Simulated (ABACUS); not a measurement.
# AlP (F-43m) in ABACUS: reference runs

Reference runs on AlP: the cell as given and a disturbed copy.

Program: ABACUS 3.10.1. These are calculated values, not measurements. Logs are shortened: lines on timing, memory, paths and dates and some standing lists are left out, and cuts for length are marked.

**What was measured.**

A printed reference work, data compilation reports, for a bulk crystal of AlP at 4.2 K: band gap 2.505 eV (indirect).

The runs below are set against these values where they give the same quantity.

## (1) Starting point

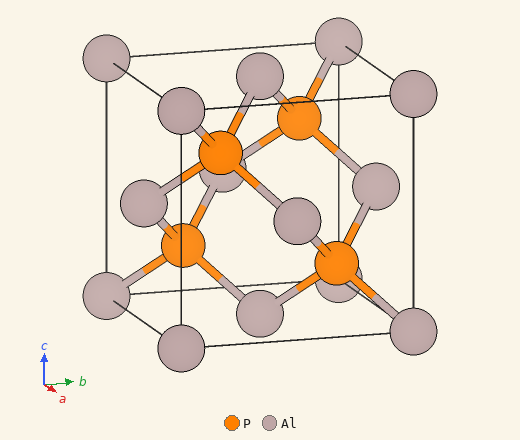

The structure, seen slightly off an axis (phosphorus orange, aluminium light grey).

## (2) Single point, PBE

File INPUT:

```
INPUT_PARAMETERS
suffix              AlP
calculation         scf
basis_type          pw
pseudo_dir          ./
symmetry            1
dft_functional      pbe
ecutwfc             44
pseudo_rcut         10
nspin               1
nbands              8
ks_solver           dav
smearing_method     fd
smearing_sigma      0.00367493
scf_thr             1e-08
scf_nmax            100
mixing_type         broyden
mixing_beta         0.7
cal_force           1
cal_stress          1
kpar                4
```

File STRU:

```
ATOMIC_SPECIES
P 30.9738 P.upf
Al 26.9815 Al.upf

LATTICE_CONSTANT
1.8897261246

LATTICE_VECTORS
0.0000000000 2.7255000000 2.7255000000
2.7255000000 0.0000000000 2.7255000000
2.7255000000 2.7255000000 0.0000000000

ATOMIC_POSITIONS
Direct

P
0.0
1
0.7500000000 0.7500000000 0.7500000000 1 1 1

Al
0.0
1
0.0000000000 0.0000000000 0.0000000000 1 1 1
```

File KPT:

```
K_POINTS
0
Gamma
8 8 8 0 0 0
```

Potentials or basis: PseudoDojo NC SR 0.4.1 PBE standard, plane waves.

Run with:

```bash
$ OMP_NUM_THREADS=1 mpirun -np 4 abacus > log
```

running log:

```text
ABACUS v3.10.1

               Atomic-orbital Based Ab-initio Computation at UStc

 ------------------------------------------------------------------------------------

 READING GENERAL INFORMATION
                           global_out_dir = OUT.AlP/
                           global_in_card = INPUT
                               pseudo_dir = ./
                              orbital_dir =
                                    DSIZE = 4
                                    GSIZE = 1

 READING UNITCELL INFORMATION
                                    ntype = 2
                  lattice constant (Bohr) = 1.88973
              lattice constant (Angstrom) = 1

 READING ATOM TYPE 1
                               atom label = P
                      L=0, number of zeta = 1
                      L=1, number of zeta = 1
                      L=2, number of zeta = 1
             number of atom for this type = 1

 READING ATOM TYPE 2
                               atom label = Al
                      L=0, number of zeta = 1
                      L=1, number of zeta = 1
                      L=2, number of zeta = 1
             number of atom for this type = 1

                        TOTAL ATOM NUMBER = 2
DIRECT COORDINATES
    atom                   x                   y                   z     mag                  vx                  vy                  vz
taud_P1            0.7500000000        0.7500000000        0.7500000000  0.0000        0.0000000000        0.0000000000        0.0000000000
taud_Al1            0.0000000000        0.0000000000        0.0000000000  0.0000        0.0000000000        0.0000000000        0.0000000000

                          Volume (Bohr^3) = 273.253
                             Volume (A^3) = 40.4919

 Lattice vectors: (Cartesian coordinate: in unit of a_0)
                   +0             +2.7255             +2.7255
              +2.7255                  +0             +2.7255
              +2.7255             +2.7255                  +0
 Reciprocal vectors: (Cartesian coordinate: in unit of 2 pi/a_0)
            -0.183453           +0.183453           +0.183453
            +0.183453           -0.183453           +0.183453
            +0.183453           +0.183453           -0.183453
 The esolver type has been set to : ksdft_pw

                PAO radial cut off (Bohr) = 10

 Read in pseudopotential file is P.upf
                     pseudopotential type = NC
          exchange-correlation functional = PBE
                 nonlocal core correction = 1
                        valence electrons = 5
                                     lmax = 2
                           number of zeta = 2
                     number of projectors = 6
                           L of projector = 0
[... 5 lines left out ...]
                PAO radial cut off (Bohr) = 10

 Read in pseudopotential file is Al.upf
                     pseudopotential type = NC
          exchange-correlation functional = PBE
                 nonlocal core correction = 1
                        valence electrons = 3
                                     lmax = 2
                           number of zeta = 2
                     number of projectors = 6
                           L of projector = 0
                           L of projector = 0
                           L of projector = 1
                           L of projector = 1
                           L of projector = 2
                           L of projector = 2
     initial pseudo atomic orbital number = 8

 SETUP THE ELECTRONS NUMBER
             electron number of element P = 5
       total electron number of element P = 5
            electron number of element Al = 3
      total electron number of element Al = 3
            AUTOSET number of electrons:  = 8
                           occupied bands = 4
                                   NBANDS = 8
                                   NLOCAL = 18

 SETUP THE PLANE WAVE BASIS
 energy cutoff for charge/potential (unit:Ry) = 176
            fft grid for charge/potential = [ 32, 32, 32 ]
                        fft grid division = [ 1, 1, 1 ]
        big fft grid for charge/potential = [ 32, 32, 32 ]
                                     nbxx = 32768
                                     nrxx = 32768

 SETUP PLANE WAVES FOR CHARGE/POTENTIAL
                    number of plane waves = 10849
                         number of sticks = 649

 PARALLEL PW FOR CHARGE/POTENTIAL
     PROC   COLUMNS(POT)             PW
        1            649          10849
 --------------- sum -------------------
        1            649          10849
                            number of |g| = 160
                                  max |g| = 15.8851
                                  min |g| = 0

----------- Double Check Mixing Parameters Begin ------------
mixing_type: broyden
mixing_beta: 0.7
mixing_gg0: 1
mixing_gg0_min: 0.1
mixing_ndim: 8
----------- Double Check Mixing Parameters End ------------

 LATTICE VECTORS: (CARTESIAN COORDINATE: IN UNIT OF A0)
                   +0             +2.7255             +2.7255
              +2.7255                  +0             +2.7255
              +2.7255             +2.7255                  +0
                       right hand lattice = 1
                                   NORM_A = 3.85444
                                   NORM_B = 3.85444
                                   NORM_C = 3.85444
                           ALPHA (DEGREE) = 60
                           BETA  (DEGREE) = 60
                           GAMMA (DEGREE) = 60

 The lattice vectors have been changed (STRU_SIMPLE.cif)

(for optimal symmetric configuration:)
                             BRAVAIS TYPE = 3
                     BRAVAIS LATTICE NAME = 03. Cubic F (face-centered)
                                    ibrav = 3
                                    IBRAV = 3
                                  BRAVAIS = FACE CENTERED CUBIC
                       LATTICE CONSTANT A = 5.451
Original cell was already a primitive cell.
                        ROTATION MATRICES = 48
              PURE POINT GROUP OPERATIONS = 24
                   SPACE GROUP OPERATIONS = 24
                                       C2 = 3
                                       C3 = 8
                                       C4 = 0
                                       C6 = 0
                                       S1 = 6
                                       S3 = 0
                                       S4 = 6
                                       S6 = 0
                              POINT GROUP = T_d
                                       C2 = 3
                                       C3 = 8
                                       C4 = 0
                                       C6 = 0
                                       S1 = 6
                                       S3 = 0
                                       S4 = 6
                                       S6 = 0
               POINT GROUP IN SPACE GROUP = T_d

 SETUP K-POINTS
                                    nspin = 1
                   Input type of k points = Monkhorst-Pack(Gamma)
                                   nkstot = 512
                       right hand lattice = 1
(for reciprocal lattice: )
                             BRAVAIS TYPE = 2
                     BRAVAIS LATTICE NAME = 02. Cubic I (body-centered)
                                    ibrav = 2
                       right hand lattice = 1
(for k-lattice: )
                             BRAVAIS TYPE = 2
                     BRAVAIS LATTICE NAME = 02. Cubic I (body-centered)
                                    ibrav = 2
                       right hand lattice = 1
                        ROTATION MATRICES = 48
                               nkstot_ibz = 29
K-POINTS REDUCTION ACCORDING TO SYMMETRY
     IBZ    DIRECT_X    DIRECT_Y    DIRECT_Z  WEIGHT  ibz2bz
       1  0.00000000  0.00000000  0.00000000  0.0020       0
       2  0.12500000  0.12500000  0.12500000  0.0156       1
       3  0.25000000  0.25000000  0.25000000  0.0156       2
       4  0.37500000  0.37500000  0.37500000  0.0156       3
       5  0.50000000  0.50000000  0.50000000  0.0078       4
       6  0.12500000  0.12500000  0.00000000  0.0117       9
[... 21 lines left out ...]
      28 -0.12500000  0.50000000  0.37500000  0.0234     101
      29  0.50000000  0.25000000 -0.25000000  0.0117     166

                               nkstot now = 29
[... K-POINTS DIRECT COORDINATES: 29 rows ...]

           k-point number in this process = 8
       minimum distributed K point number = 7
[... stars of the k points ...]

[... K-POINTS CARTESIAN COORDINATES: 8 rows ...]

[... K-POINTS DIRECT COORDINATES: 8 rows ...]

 SETUP PLANE WAVES FOR WAVE FUNCTIONS
     energy cutoff for wavefunc (unit:Ry) = 44
              fft grid for wave functions = [ 32, 32, 32 ]
                    number of plane waves = 1687
                         number of sticks = 187

 PARALLEL PW FOR WAVE FUNCTIONS
     PROC   COLUMNS(POT)             PW
        1            187           1687
 --------------- sum -------------------
        1            187           1687

 SETUP NONLOCAL PSEUDOPOTENTIALS IN PLANE WAVE BASIS
 P non-local projectors:
 projector 1 L=0
 projector 2 L=0
 projector 3 L=1
 projector 4 L=1
 projector 5 L=2
 projector 6 L=2
 Al non-local projectors:
 projector 1 L=0
 projector 2 L=0
 projector 3 L=1
 projector 4 L=1
 projector 5 L=2
 projector 6 L=2
      TOTAL NUMBER OF NONLOCAL PROJECTORS = 36

 Init Non-Local PseudoPotential table :
 Init Non-Local-Pseudopotential done.

                                     npwx = 1363

 Make real space PAO into reciprocal space.
       max mesh points in Pseudopotential = 1001
     dq(describe PAO in reciprocal space) = 0.01
                                    max q = 800

 number of pseudo atomic orbitals for P is 2
WARNING: norm of atomic wavefunction # 2 of atomic type P is 0.999977, renormalized

 number of pseudo atomic orbitals for Al is 2
WARNING: norm of atomic wavefunction # 1 of atomic type Al is 0.99999, renormalized
WARNING: norm of atomic wavefunction # 2 of atomic type Al is 0.998797, renormalized

 -------------------------------------------
 SELF-CONSISTENT
 -------------------------------------------
                                 init_chg = atomic

 PW ALGORITHM --------------- ION=   1  ELEC=   1--------------------------------

 Density error is 0.0948606863359
                          Error Threshold = 0.01
----------------------------------------------------------
     Energy           Rydberg                 eV
----------------------------------------------------------
 E_KohnSham     -18.5603359417       -252.5263256014
 E_Harris       -18.1054102407       -246.3367439015
 E_Fermi        0.3954554658         5.3804476403
----------------------------------------------------------
[... 63 lines left out ...]
 Density error is 8.60291415569e-09
                          Error Threshold = 1.35790378011e-09
----------------------------------------------------------
     Energy           Rydberg                 eV
----------------------------------------------------------
 E_KohnSham     -18.5768004150       -252.7503362524
 E_KS(sigma->0) -18.5768004148       -252.7503362505
 E_Harris       -18.5766676920       -252.7485304641
 E_band         0.3656233125         4.9745603717
 E_one_elec     3.3608662853         45.7269316958
 E_Hartree      1.8378839079         25.0056934101
 E_xc           -6.3068400553        -85.8089611263
 E_Ewald        -17.4687105526       -237.6740002281
 E_entropy(-TS) -0.0000000003        -0.0000000039
 E_descf        0.0000000000         0.0000000000
 E_exx          0.0000000000         0.0000000000
 E_Fermi        0.4316111891         5.8723714923
----------------------------------------------------------

 charge density convergence is achieved
 final etot is -252.75033625 eV
 EFERMI = 5.8723714923 eV

 STATE ENERGY(eV) AND OCCUPATIONS    NSPIN == 1
 1/8 kpoint (Cartesian) = 0.0000 0.0000 0.0000 (1363 pws)
       1       -6.45809     0.00390625
       2        5.07901     0.00390625
       3        5.07901     0.00390625
       4        5.07901     0.00390625
       5        8.40532    3.89811e-25
       6        9.64440    6.73521e-36
       7        9.64440    6.73521e-36
       8        9.64440    6.73521e-36

 2/8 kpoint (Cartesian) = 0.022932 0.022932 0.022932 (1357 pws)
       1       -6.28488      0.0312500
       2        3.85300      0.0312500
       3        4.93009      0.0312500
       4        4.93009      0.0312500
       5        8.80854    9.80923e-28
       6        9.92846    1.83680e-37
       7        9.92846    1.83680e-37
       8        10.1849    1.08799e-39
[... 31 lines left out ...]
 6/8 kpoint (Cartesian) = 0.0000 0.0000 0.045863 (1355 pws)
       1       -6.22678      0.0234375
       2        3.96748      0.0234375
       3        4.60420      0.0234375
       4        4.60420      0.0234375
       5        9.03170    8.47830e-30
       6        9.49889    7.41915e-34
       7        10.4340    5.60049e-42
       8        10.4340    5.60049e-42

[... levels at 2 further k points ...]

------------------------------------------------------------------------------------------
 TOTAL-FORCE (eV/Angstrom)
------------------------------------------------------------------------------------------
                        P1         0.0000000000         0.0000000000         0.0000000000
                       Al1         0.0000000000         0.0000000000         0.0000000000
------------------------------------------------------------------------------------------

----------------------------------------------------------------
 TOTAL-STRESS (KBAR)
----------------------------------------------------------------
        26.7277598831        -0.0000000000         0.0000000000
        -0.0000000000        26.7277598831         0.0000000000
        -0.0000000000         0.0000000000        26.7277598831
----------------------------------------------------------------
 TOTAL-PRESSURE: 26.727760 KBAR

 --------------------------------------------
 !FINAL_ETOT_IS -252.7503362524068393 eV
 --------------------------------------------
```

Wall time 3.3 s (4 MPI ranks of Intel Xeon Platinum 8488C (Sapphire Rapids), shared host); peak memory 0.24 GiB.

What came out:

```
Free energy            : -252.7503 eV
Pressure               : 2.7 GPa
Band gap on the k mesh : 1.57 eV, indirect (least direct gap 3.33 eV)
```

## (3) Single point, PBE (atoms moved at random, drawn with an rms of 0.05 Å)

INPUT: that of step 2 with these lines changed.

```diff
@@ -20,2 +20,4 @@
 cal_stress          1
-kpar                4
+out_chg             1
+out_pot             2
+out_elf             1
```

STRU: that of step 2 with these lines changed.

```diff
@@ -18,3 +18,3 @@
 1
-0.7500000000 0.7500000000 0.7500000000 1 1 1
+0.7675500000 0.7486220000 0.7309210000 1 1 1
 
@@ -23,2 +23,2 @@
 1
-0.0000000000 0.0000000000 0.0000000000 1 1 1
+0.0038790000 -0.0087620000 -0.0015100000 1 1 1
```

KPT is that of step 2.

Potentials or basis: PseudoDojo NC SR 0.4.1 PBE standard, plane waves.

Run with:

```bash
$ OMP_NUM_THREADS=1 mpirun -np 4 abacus > log
```

It took 24 s on 4 MPI ranks of Intel Xeon Platinum 8488C (Sapphire Rapids), shared host; peak memory 0.28 GiB.

Results (log left out):

* Free energy: -252.7279 eV
* Pressure: 2.8 GPa
* Largest force: 0.704 eV/Å
* Band gap on the k mesh: 1.39 eV, indirect (least direct gap 3.16 eV)

Forces in eV/Å, atoms in the order of the input:
```
P    0.312  0.163 -0.609
Al  -0.312 -0.163  0.609
```

Stress tensor (GPa, compression positive):
```
 2.86  2.08 -0.52
 2.08  2.90 -1.05
-0.52 -1.05  2.72
```

Levels at points of the mesh, in eV from the valence-band top:
| k point | band 2 | band 3 | band 4 | band 5 | band 6 |
| --- | --- | --- | --- | --- | --- |
| (0.00, 0.00, 0.00) | -0.35 | -0.14 | 0.00 | 3.16 | 4.35 |
| (0.50, 0.00, 0.00) | -5.60 | -1.08 | -0.86 | 2.63 | 4.48 |
| (0.00, 0.50, 0.00) | -5.65 | -1.08 | -0.81 | 2.65 | 4.47 |
| (0.50, 0.50, 0.00) | -5.48 | -2.36 | -2.19 | 1.39 | 2.32 |
| (0.00, 0.00, 0.50) | -5.85 | -0.95 | -0.81 | 2.71 | 4.64 |
| (0.50, 0.00, 0.50) | -5.49 | -2.28 | -2.26 | 1.40 | 2.30 |
| (0.00, 0.50, 0.50) | -5.49 | -2.31 | -2.23 | 1.40 | 2.31 |
| (0.50, 0.50, 0.50) | -5.74 | -1.05 | -0.78 | 2.67 | 4.50 |

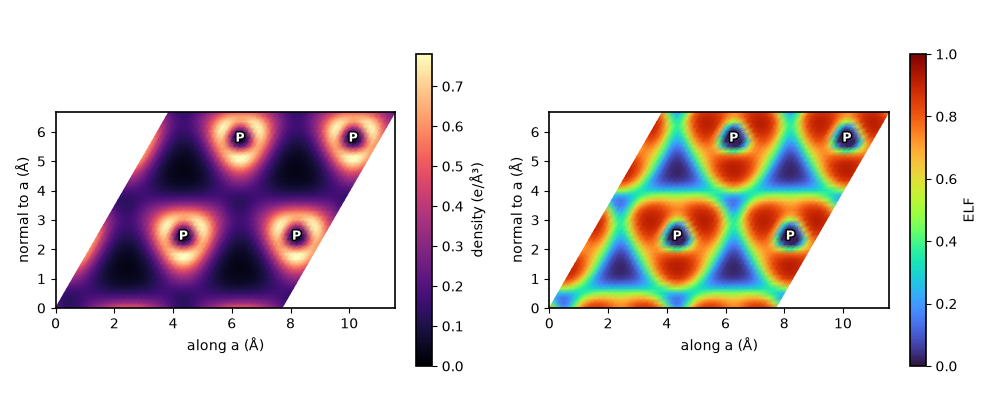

Density (left) and ELF (right) in the ac plane at y = 0.749 (fractional), which holds P. Only atoms in the plane are labelled. Both are smooth pseudo-fields of the valence electrons: close to the nuclei they are not physical.

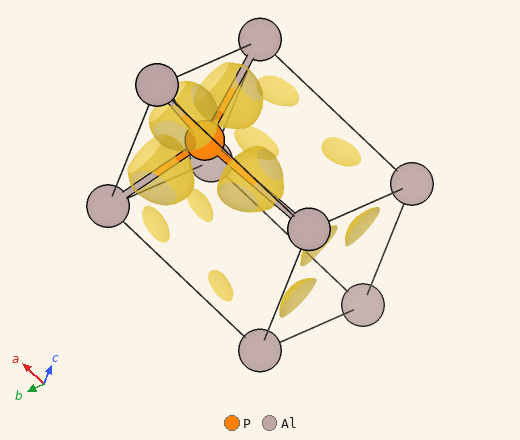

Surface of ELF = 0.85, just under the lower of the main maxima, in one cell; it is cut at the cell's faces.

Maxima of ELF: 0.95 on the Al–P line, 1.1 Å from Al; 0.94 on the P–Al line, 1.2 Å from P.

## (4) Against experiment

Step 2. Against the measured gap of AlP, 2.505 eV (indirect; 4.2 K; a printed reference work, data compilation), the calculated 1.57 eV is off by -0.94 eV. The value is that of PBE on a finite k mesh, which can miss the band edges, without temperature or zero-point motion. Semilocal functionals fall short of measured gaps as a rule.
